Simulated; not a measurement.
**What a change does: single-point calculation on W**

System: W (2 atoms in the cell).
Method of run A: DFT PBEsol, scalar-relativistic, plane waves, PAW, no spin polarisation.

The structure derives from an entry of the Crystallography Open Database. Text and figures count atoms from 1; the logs count them from 0 in places.

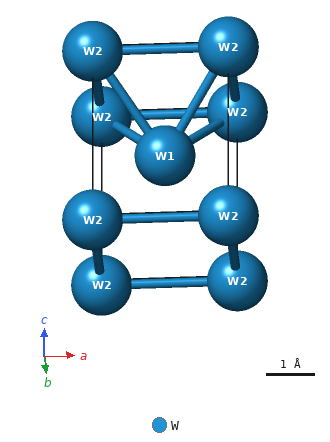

Fig. 1: The structure (ball-and-stick view of the cell of the calculation, seen at an oblique angle; atoms are numbered from 1 in the order of the input). An atom can appear more than once, as a periodic image.

**The input, run A**
```yaml
crystal:
  lattice:
    - [0.0, -2.03, -2.03]
    - [0.0, 2.03, -2.03]
    - [4.06, 0.0, 0.0]
  atoms:
    - { symbol: W, position: [0.5, 0.5, 0.5307881773] }
    - { symbol: W, position: [0.0, 0.0, -0.0307881773] }
basis:
  ecutwfc: 420
kpoints:
  mp_grid: { grid: [16, 16, 12] }
hamiltonian:
  xc: pbesol
scf:
  occupations: { method: gaussian, width: 0.15 }
output:
  forces: true
  stress: true
  eigenvalues: true
```

Command:
```bash
dft run input.yaml --threads 2 --pin off --max-ram 5120MiB --backend cpu --events-out ev --progress --plain --runs-dir out
```

Hardware: 2 threads of Arm Neoverse V2, 24 GiB of memory available, shared host.

**Output, shortened to warnings, some set-up lines, iterations and results (run A)**
```
Basis set: ecut = 420 eV, 673 PW (Γ), exchange–correlation on 40×40×60 points (8 copies of the dense FFT grid, shifted against one another)
Symmetry: 16 space group operations
k-points: 315 of 3072
Initial density: superposition of atomic densities (neutral atoms: chi_scale 0, normalization atom), corrected by the library's trained network
[...]
SCF iter   1: F=—  HF=-20511.738425 eV  |F-HF|=—  |Δ(HF+E_count)|=         —  Δρ=7.16e-3  dr2=8.49e-3  ethr=1.77e-3  ⟨swp⟩=5.0  Hψ=23617  notcnv=0
SCF iter   2: F=—  HF=-20511.738003 eV  |F-HF|=—  |Δ(HF+E_count)|=   4.22e-4  Δρ=4.31e-3  dr2=3.36e-3  ethr=3.03e-5  ⟨swp⟩=1.9  Hψ=9083  notcnv=0
SCF iter   3: F=—  HF=-20511.737368 eV  |F-HF|=—  |Δ(HF+E_count)|=   6.35e-4  Δρ=3.33e-4  dr2=2.92e-5  ethr=1.20e-5  ⟨swp⟩=2.2  Hψ=7548  notcnv=0
SCF iter   4: F=—  HF=-20511.737329 eV  |F-HF|=—  |Δ(HF+E_count)|=   3.98e-5  Δρ=1.55e-4  dr2=2.39e-5  ethr=1.04e-7  ⟨swp⟩=2.0  Hψ=9615  notcnv=0
SCF iter   5: F=—  HF=-20511.737322 eV  |F-HF|=—  |Δ(HF+E_count)|=   6.16e-6  Δρ=6.21e-5  dr2=1.38e-6  ethr=8.54e-8  ⟨swp⟩=2.0  Hψ=7522  notcnv=0
SCF iter   6: F=—  HF=-20511.737322 eV  |F-HF|=—  |Δ(HF+E_count)|=   4.78e-7  Δρ=2.35e-5  dr2=2.08e-7  ethr=4.91e-9  ⟨swp⟩=2.5  Hψ=8546  notcnv=0
SCF iter   7: F=-20511.737322 eV  HF=-20511.737322 eV  |F-HF|=7.60e-9  |Δ(HF+E_count)|=   7.22e-8  Δρ=5.24e-6  dr2=9.61e-9  ethr=3.57e-10  ⟨swp⟩=4.7  Hψ=19141  notcnv=0
SCF 1 converged in 7 iterations: F = -20511.737322 eV  dr2 = 9.61e-9
SCF converged after 7 iterations
Free energy (F): -20511.737322 eV
Harris-Foulkes:  -20511.737322 eV  (|F-HF|=7.60e-9)
Internal energy: -20511.711856 eV  (E = F + TS)
E sigma→0 (E₀):  -20511.724589 eV
Entropy (-TS):   -0.025466 eV (-12.733 meV/atom)
Fermi energy:    20.720776 eV
--- Per-component energies (eV) ---
  E_band       = -201.297577
  E_kinetic    = 898.297575
  E_local      = -1326.198017  (includes V_loc(G=0)·N_el)
  E_nonlocal   = 7.409177
  E_hartree    = 474.419950
  E_xc         = -528.970564
  E_vxc        = -475.384383  (∫ρ·V_xc dr)
  E_paw        = -16872.198206  (= ΣΔE_a)
  E_vpaw       = -254.258231  (= ΣTr[D̂ρ^β])
  E_aug_tail   = -0.000125  (compensation charges beyond the density's cutoff)
  E_ewald      = -3164.915230
  E_core_change = 0.443584  (= ΣΔE_core)
  E_smearing   = -0.025466  (= −TS)
  E_closure    = 0.000000  (closes the sum)
  Σ components = -20511.737322   (vs F -20511.737322, Δ=0.00e0)
--- Forces (eV/Å), atoms counted from 1 ---
  atom   1  W     -2.43405871     0.00000000     0.00000000
  atom   2  W      2.43405871    -0.00000000     0.00000000
  max |Σ_I F_I| component: 0.00e0 eV/Å
--- Stress (GPa, compression-positive) ---
      -18.946052      -0.000000       0.000000
       -0.000000       1.050149      -0.000000
        0.000000       0.000000       1.050149
  P = ⅓ Tr σ = -5.6153 GPa (-56.153 kbar)
```

For run B the input was changed thus:
```diff
+  initial_density: { chi_scale: 0.0 }
+magnetization:
+  spin_polarized: true
```

Predict how the results change.

The energy is the same within 0.01 meV per atom. With spin allowed, the absolute moment of the cell comes to 0.00 μB. No starting moments were typed, and other magnetic orders weren't tried. The SCF takes 10 iterations against 7. On the same kind of shared host run B took about 2.4 times as long. The two runs start from different initial densities, which also moves the count.

**Output, shortened to warnings, some set-up lines, iterations and results (run B)**
```
Basis set: ecut = 420 eV, 673 PW (Γ), exchange–correlation on 40×40×60 points (8 copies of the dense FFT grid, shifted against one another)
Symmetry: 16 space group operations
k-points: 315 of 3072
Initial density: superposition of atomic densities (chi_scale 0, normalization cell)
[...]
SCF iter   1: F=—  HF=-20512.204595 eV  |F-HF|=—  |Δ(HF+E_count)|=         —  Δρ=2.95e-2 (↑2.95e-2 ↓2.95e-2)  dr2=1.26e0  dr2_m=0.00e0  M=0.000 μB ∫|m|=0.000 μB  β_m=0.30  …
SCF iter   2: F=—  HF=-20509.704843 eV  |F-HF|=—  |Δ(HF+E_count)|=    2.50e0  Δρ=6.44e-2 (↑5.27e-2 ↓6.44e-2)  dr2=6.25e-1  dr2_m=9.66e-1  M=3.213 μB ∫|m|=3.213 μB  …
SCF iter   3: F=—  HF=-20511.470681 eV  |F-HF|=—  |Δ(HF+E_count)|=         —  Δρ=4.80e-2 (↑4.80e-2 ↓3.34e-2)  dr2=6.86e-1  dr2_m=3.86e-1  M=1.201 μB ∫|m|=1.201 μB  β_m=0.30  …
SCF iter   4: F=—  HF=-20511.449296 eV  |F-HF|=—  |Δ(HF+E_count)|=   2.14e-2  Δρ=3.51e-2 (↑3.51e-2 ↓2.69e-2)  dr2=1.53e-1  dr2_m=2.52e-1  M=0.965 μB ∫|m|=0.965 μB  β_m=0.50  …
SCF iter   5: F=—  HF=-20511.658307 eV  |F-HF|=—  |Δ(HF+E_count)|=   2.09e-1  Δρ=1.58e-2 (↑1.51e-2 ↓1.58e-2)  dr2=4.53e-2  dr2_m=6.83e-2  M=0.484 μB ∫|m|=0.484 μB  β_m=0.55  …
SCF iter   6: F=—  HF=-20511.721817 eV  |F-HF|=—  |Δ(HF+E_count)|=   6.35e-2  Δρ=6.49e-3 (↑6.39e-3 ↓6.49e-3)  dr2=4.36e-3  dr2_m=1.23e-2  M=0.203 μB ∫|m|=0.203 μB  β_m=0.62  …
SCF iter   7: F=—  HF=-20511.736901 eV  |F-HF|=—  |Δ(HF+E_count)|=   1.51e-2  Δρ=1.35e-3 (↑9.34e-4 ↓1.35e-3)  dr2=2.74e-4  dr2_m=2.56e-4  M=0.027 μB ∫|m|=0.028 μB  β_m=0.77  …
SCF iter   8: F=—  HF=-20511.737323 eV  |F-HF|=—  |Δ(HF+E_count)|=         —  Δρ=6.15e-5 (↑6.15e-5 ↓6.15e-5)  dr2=2.51e-6  dr2_m=0.00e0  M=0.000 μB ∫|m|=0.000 μB  β_m=0.77  …
SCF iter   9: F=—  HF=-20511.737322 eV  |F-HF|=—  |Δ(HF+E_count)|=   1.22e-6  Δρ=1.13e-5 (↑1.13e-5 ↓1.13e-5)  dr2=8.57e-8  dr2_m=0.00e0  M=0.000 μB ∫|m|=0.000 μB  β_m=0.75  …
SCF iter  10: F=-20511.737322 eV  HF=-20511.737322 eV  |F-HF|=1.47e-8  |Δ(HF+E_count)|=   4.29e-9  Δρ=3.84e-6 (↑3.84e-6 ↓3.84e-6)  dr2=2.30e-8  dr2_m=0.00e0  M=0.000 μB …
SCF 1 converged in 10 iterations: F = -20511.737322 eV  dr2 = 2.30e-8
SCF converged after 10 iterations
Magnetization: 0.0000 μB (14.0000 up, 14.0000 down)
Absolute magnetization: 0.0000 μB (∫|ρ↑−ρ↓|)
Spin contamination: 0.0000 ħ² per cell (⟨S²⟩ above its minimum at these occupations)
Per-site moments (μB) at R_I (Å): [(0.0, 1.1136965265822034), (0.0, 1.1136965265822034)]
Free energy (F): -20511.737322 eV
Harris-Foulkes:  -20511.737322 eV  (|F-HF|=1.47e-8)
Internal energy: -20511.711856 eV  (E = F + TS)
E sigma→0 (E₀):  -20511.724589 eV
Entropy (-TS):   -0.025466 eV (-12.733 meV/atom)
Fermi energy:    20.720838 eV
--- Per-component energies (eV) ---
  E_band       = -201.294395
  E_kinetic    = 898.295370
  E_local      = -1326.192102  (includes V_loc(G=0)·N_el)
  E_nonlocal   = 7.408326
  E_hartree    = 474.416070
  E_xc         = -528.970221
  E_vxc        = -475.384009  (∫ρ·V_xc dr)
  E_paw        = -16872.197528  (= ΣΔE_a)
  E_vpaw       = -254.258056  (= ΣTr[D̂ρ^β])
  E_aug_tail   = -0.000125  (compensation charges beyond the density's cutoff)
  E_ewald      = -3164.915230
  E_core_change = 0.443584  (= ΣΔE_core)
  E_smearing   = -0.025466  (= −TS)
  E_closure    = 0.000000  (closes the sum)
  Σ components = -20511.737322   (vs F -20511.737322, Δ=0.00e0)
--- Forces (eV/Å), atoms counted from 1 ---
  atom   1  W     -2.43435506     0.00000000     0.00000000
  atom   2  W      2.43435506    -0.00000000     0.00000000
  max |Σ_I F_I| component: 0.00e0 eV/Å
--- Stress (GPa, compression-positive) ---
      -18.945351      -0.000000       0.000000
       -0.000000       1.050877       0.000000
        0.000000      -0.000000       1.050877
  P = ⅓ Tr σ = -5.6145 GPa (-56.145 kbar)
```

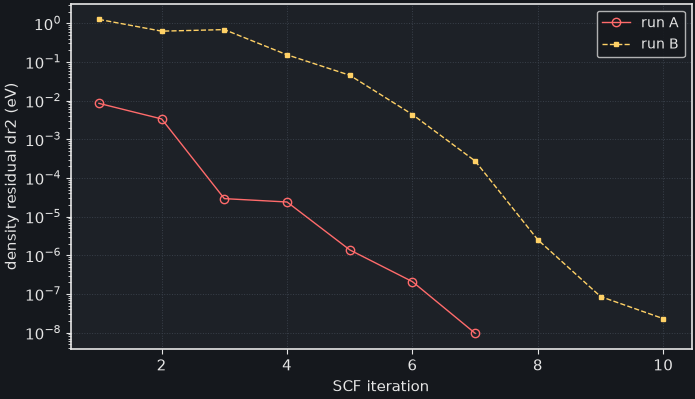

Fig. 2: Convergence of the two runs: density residual dr2 against the SCF iteration. Run A takes 7 iterations in all, and run B takes 10.

**The two runs side by side**

| quantity | run A | run B |
| --- | --- | --- |
| outcome | converged | converged |
| free energy per atom (eV) | −10255.8687 | −10255.8687 |
| energy per atom, smearing taken to zero (eV) | −10255.8623 | −10255.8623 |
| gap on the mesh (eV) | 0.00 | 0.00 |
| pressure (GPa) | −5.62 | −5.61 |
| largest force (eV/Å) | 2.434 | 2.434 |
| SCF iterations | 7 | 10 |
| irreducible k-points | 315 | 315 |
| plane waves at Γ | 673 | 673 |
| net moment of the cell (μB) | – | 0.00 |
| absolute moment of the cell (μB) | – | 0.00 |
| wall time (shared host) | 3.8 s | 9.3 s |

For both runs: Spin–orbit coupling is left out, which matters for W. For run B: Warnings: spin is on but no starting moments are given; the state was not tested for a lower one.
